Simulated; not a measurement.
# Single-point calculation, with input and output: WSeS (part 2 of 2)

The same run, continued: WSeS (P-6m2, 6 atoms in the cell); DFT, PBE, plane waves, PAW, no spin polarisation; cutoff 420 eV, 12×12×2 k-mesh, Fermi–Dirac smearing of 0.02 eV. The structure derives from a Materials Project entry. The geometry comes from this level: r2scan-rvv10 (a point of a series of strains). It belongs to a series of runs on one base structure; here: hydrostatic strain +1.9%.

Geometry of the input (Å; fractional positions):
```
3.2941  0.0000  0.0000
-1.6470  2.8528  0.0000
0.0000  0.0000  13.0710
W  0.0000  0.0000  0.0509
W  0.3333  0.6667  0.5509
Se 0.0000  0.0000  0.6787
Se 0.0000  0.0000  0.4232
S  0.3333  0.6667  -0.0657
S  0.3333  0.6667  0.1676
```

File bands.tsv, continued:
```
4.132436	-75.139534	-74.308775	-47.902779	-47.901672	-47.897956	-47.897598	-47.872174	-47.871556	-47.871513	-47.869987	-47.855795	-47.853316	-39.542339	-39.365349	-39.313765	-38.709176	-38.556362	-38.532607	-13.793815	-13.337984	-13.193631	-12.965639	-7.287951	-6.758100	-5.884141	-5.647555	-5.220494	-4.581457	-4.560975	-3.384655	-2.898825	-2.666255	-2.566578	-1.887941	-1.385122	-1.297120	1.310066	1.739994	2.065489	2.436471	2.851625
4.768243	-75.138270	-74.307510	-47.900709	-47.899491	-47.899366	-47.899224	-47.872674	-47.871746	-47.870757	-47.870632	-47.855635	-47.853113	-39.485701	-39.458988	-39.308527	-38.652573	-38.625801	-38.550309	-13.538628	-13.211841	-12.906121	-12.793436	-6.555127	-6.245403	-5.801052	-5.673080	-5.372646	-5.005794	-4.765623	-4.381692	-3.887545	-3.638444	-3.169811	-2.753783	-1.160712	-0.385598	0.252128	1.242895	2.411262	2.442288	2.707883
```

File rho_z.tsv:
```
# z_ang	rho[e/angstrom^3]
# format = dft-planar-average/11
# lattice	3.294073902	0.000000000	0.000000000
# lattice	-1.647036951	2.852751681	0.000000000
# lattice	0.000000000	0.000000000	13.070985095
# sites	6
# site	74	0.000000000	-0.000000000	0.665889076
# site	74	-0.000000000	1.901834454	7.201118639
# site	34	0.000000000	-0.000000000	8.870891362
# site	34	0.000000000	-0.000000000	5.531345309
# site	16	-0.000000000	1.901834454	-0.859369624
# site	16	-0.000000000	1.901834454	2.191148080
0.000000	6.134952e-1
0.145233	7.701003e-1
0.290466	9.457270e-1
0.435700	1.074767e0
0.580933	1.132752e0
0.726166	1.136708e0
0.871399	1.089409e0
1.016632	9.723849e-1
1.161865	8.005169e-1
1.307099	6.361183e-1
1.452332	5.333360e-1
1.597565	4.960503e-1
1.742798	4.885672e-1
1.888031	4.755159e-1
2.033264	4.488668e-1
2.178498	4.205706e-1
2.323731	4.003063e-1
2.468964	3.824654e-1
2.614197	3.508146e-1
2.759430	2.974757e-1
2.904663	2.300393e-1
3.049897	1.644954e-1
3.195130	1.118232e-1
3.340363	7.504561e-2
3.485596	5.141567e-2
3.630829	3.808279e-2
3.776062	3.239499e-2
3.921296	3.354721e-2
4.066529	4.123548e-2
4.211762	5.699625e-2
4.356995	8.268219e-2
4.502228	1.217008e-1
4.647461	1.759616e-1
4.792695	2.526275e-1
4.937928	3.868742e-1
5.083161	6.528645e-1
5.228394	1.133638e0
5.373627	1.743881e0
5.518860	2.091454e0
5.664094	1.867641e0
5.809327	1.301024e0
5.954560	8.165758e-1
6.099793	5.594561e-1
6.245026	4.678058e-1
6.390259	4.826537e-1
6.535493	5.835292e-1
6.680726	7.529559e-1
6.825959	9.384312e-1
6.971192	1.072315e0
7.116425	1.131745e0
7.261658	1.135667e0
7.406892	1.087104e0
7.552125	9.656554e-1
7.697358	7.846895e-1
7.842591	6.078015e-1
7.987824	4.937514e-1
8.133057	4.637562e-1
8.278291	5.349663e-1
8.423524	7.586587e-1
8.568757	1.206501e0
8.713990	1.784410e0
8.859223	2.094681e0
9.004456	1.832993e0
9.149690	1.233308e0
9.294923	7.167168e-1
9.440156	4.193784e-1
9.585389	2.694870e-1
9.730622	1.866365e-1
9.875855	1.296751e-1
10.021089	8.812209e-2
10.166322	6.052595e-2
10.311555	4.321650e-2
10.456788	3.435324e-2
10.602021	3.208426e-2
10.747254	3.661778e-2
10.892488	4.848364e-2
11.037721	7.019420e-2
11.182954	1.044778e-1
11.328187	1.544579e-1
11.473420	2.183527e-1
11.618653	2.865955e-1
11.763887	3.432604e-1
11.909120	3.784676e-1
12.054353	3.975169e-1
12.199586	4.164840e-1
12.344819	4.437788e-1
12.490052	4.717394e-1
12.635286	4.873579e-1
12.780519	4.938790e-1
12.925752	5.230579e-1
```

File v_z.tsv:
```
# z_ang	v_es[eV]	v_tot[eV]
# format = dft-planar-average/11
# xc	pbe
# density_cutoff_ev	1680
# datasets	W=:simpson_from_first_knot:soft	Se=:simpson_from_first_knot:soft	S=:simpson_from_first_knot:soft
# lattice	3.294073902	0.000000000	0.000000000
# lattice	-1.647036951	2.852751681	0.000000000
# lattice	0.000000000	0.000000000	13.070985095
# sites	6
# site	74	0.000000000	-0.000000000	0.665889076
# site	74	-0.000000000	1.901834454	7.201118639
# site	34	0.000000000	-0.000000000	8.870891362
# site	34	0.000000000	-0.000000000	5.531345309
# site	16	-0.000000000	1.901834454	-0.859369624
# site	16	-0.000000000	1.901834454	2.191148080
0.000000	1.978694e0	-1.063639e1
0.145233	-3.398852e-1	-1.346819e1
0.290466	-2.762248e0	-1.645861e1
0.435700	-4.692075e0	-1.885077e1
0.580933	-5.788164e0	-2.022334e1
0.726166	-5.875852e0	-2.033466e1
0.871399	-4.944608e0	-1.916499e1
1.016632	-3.136033e0	-1.692154e1
1.161865	-7.655255e-1	-1.399167e1
1.307099	1.627886e0	-1.106301e1
1.452332	3.250009e0	-9.080186e0
1.597565	3.669941e0	-8.479795e0
1.742798	3.308066e0	-8.836717e0
1.888031	2.979236e0	-9.325578e0
2.033264	2.976422e0	-9.434150e0
2.178498	3.215512e0	-9.063726e0
2.323731	3.707721e0	-8.144553e0
2.468964	4.599048e0	-6.572482e0
2.614197	6.150057e0	-4.219276e0
2.759430	8.422903e0	-1.151225e0
2.904663	1.090773e1	2.177180e0
3.049897	1.286629e1	5.059523e0
3.195130	1.407394e1	7.186844e0
3.340363	1.479776e1	8.709141e0
3.485596	1.523303e1	9.777943e0
3.630829	1.546770e1	1.052015e1
3.776062	1.555505e1	1.084769e1
3.921296	1.551653e1	1.074911e1
4.066529	1.534773e1	1.020481e1
4.211762	1.501922e1	9.298847e0
4.356995	1.447040e1	8.065661e0
4.502228	1.356120e1	6.317116e0
4.647461	1.199490e1	3.836125e0
4.792695	1.001439e1	9.501040e-1
4.937928	8.382342e0	-1.535996e0
5.083161	7.371115e0	-3.373145e0
5.228394	6.791595e0	-4.710782e0
5.373627	6.437632e0	-5.658802e0
5.518860	6.210226e0	-6.246570e0
5.664094	6.026345e0	-6.540850e0
5.809327	5.834536e0	-6.624700e0
5.954560	5.598272e0	-6.620068e0
6.099793	5.376627e0	-6.607343e0
6.245026	5.162817e0	-6.738505e0
6.390259	4.539650e0	-7.482906e0
6.535493	2.954742e0	-9.430848e0
6.680726	5.372094e-1	-1.243339e1
6.825959	-1.931104e0	-1.554029e1
6.971192	-3.875617e0	-1.800094e1
7.116425	-4.974784e0	-1.939258e1
7.261658	-5.060811e0	-1.950180e1
7.406892	-4.124161e0	-1.831535e1
7.552125	-2.300756e0	-1.600795e1
7.697358	1.092109e-1	-1.296939e1
7.842591	2.592534e0	-9.878103e0
7.987824	4.351661e0	-7.713190e0
8.133057	5.104749e0	-6.802097e0
8.278291	5.345952e0	-6.611089e0
8.423524	5.557366e0	-6.617059e0
8.568757	5.798485e0	-6.626803e0
8.713990	5.996170e0	-6.566617e0
8.859223	6.178514e0	-6.313673e0
9.004456	6.393279e0	-5.780421e0
9.149690	6.720645e0	-4.894313e0
9.294923	7.251806e0	-3.625803e0
9.440156	8.173494e0	-1.883724e0
9.585389	9.702297e0	4.925380e-1
9.730622	1.167411e1	3.362239e0
9.875855	1.335152e1	5.957710e0
10.021089	1.435171e1	7.817641e0
10.166322	1.494499e1	9.120291e0
10.311555	1.530583e1	1.007555e1
10.456788	1.549816e1	1.069124e1
10.602021	1.555769e1	1.086218e1
10.747254	1.549237e1	1.060868e1
10.892488	1.528524e1	9.928151e0
11.037721	1.488943e1	8.918049e0
11.182954	1.422310e1	7.484289e0
11.328187	1.311987e1	5.472073e0
11.473420	1.129338e1	2.716219e0
11.618653	8.852021e0	-5.855147e-1
11.763887	6.491723e0	-3.740867e0
11.909120	4.808954e0	-6.230180e0
12.054353	3.824829e0	-7.926934e0
12.199586	3.278972e0	-8.948842e0
12.344819	3.001656e0	-9.405992e0
12.490052	2.957303e0	-9.376471e0
12.635286	3.232450e0	-8.931665e0
12.780519	3.640261e0	-8.494671e0
12.925752	3.405865e0	-8.882474e0
```

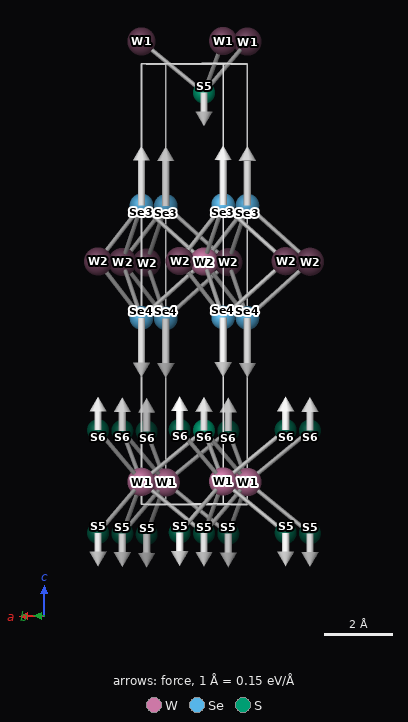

Forces on the atoms as white arrows (ball-and-stick view of the cell of the calculation, seen at an oblique angle; neighbours outside the cell are drawn fainter; atoms are numbered from 1 in the order of the input). The largest act on Se3, Se4 (0.27 eV/Å); S5, S6 (0.15 eV/Å). The geometry is not a stationary point of this energy.

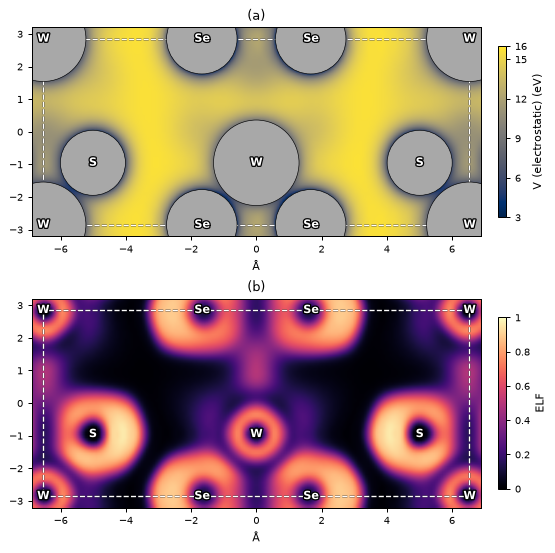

(a) electrostatic potential (local pseudopotential plus Hartree) felt by an electron; (b) ELF on the (110) plane of the conventional cell. Grey discs, where drawn, cover atomic cores. Atoms in the plane: W, Se and S. W–S (2.44 Å): the ELF is about 0.50 at the midpoint. W–Se (2.53 Å): the ELF is about 0.55 at the midpoint. The strong features right at W lie inside the PAW spheres (semicore, d or f shells) and say nothing about bonding. Outside the cores the potential energy rises away from the atoms and is highest about 2.0 Å from the nearest atoms; outside the discs it spans about 12 eV, and its zero is arbitrary. The plotted fields are those of the smooth pseudo-waves, so they aren't physical inside the PAW spheres.

Summary:

| quantity | value |
| --- | --- |
| outcome | converged |
| space group (tolerance 0.01 Å) | P-6m2 (187) |
| electrons treated | 72 |
| free energy | −33515.9539 eV |
| Fermi energy | 11.393 eV |
| band gap | 0.48 eV |
| pressure | −0.40 GPa |
| largest force (length of the vector) | 0.266 eV/Å |
| hardware | 4 threads of AMD EPYC (Zen 3), 32 GiB of memory available, shared host |
| wall time | 6.7 s (CPU time 26 s) |
| peak memory | 0.56 GiB |

Remarks:

Spin–orbit coupling is left out, which matters for W.
